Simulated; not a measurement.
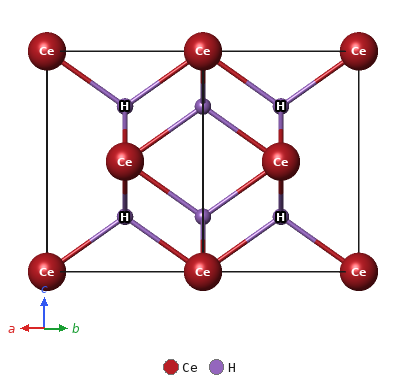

Shown here is a ball-and-stick view of the crystal, taken along [110]. The wireframe shows the conventional unit cell.

Size of the cell: a = 5.590 Å, b = 5.590 Å, c = 5.590 Å, α = 90.00°, β = 90.00°, γ = 90.00°.

The composition is CeH$_{2}$.

Q: What are the crystal system and the lattice centring?

A: Face-centred cubic.

Q: Give the coordination environment of H.

A: Four Ce in a tetrahedral arrangement at about 2.4 Å.

Q: Is the bonded network molecular, chain-like, layered or three-dimensional?

A: The bonds build a three-dimensional framework.

The structure comes from a structure as deposited in the Crystallography Open Database. Earlier steps of the study may have refined or changed the cell and positions. It was run through an electronic-structure code as a DFT input.

Timing: the run behind this (3 atoms in its input) needed 41 s of wall time on one thread (processor not recorded). The program was a development build.
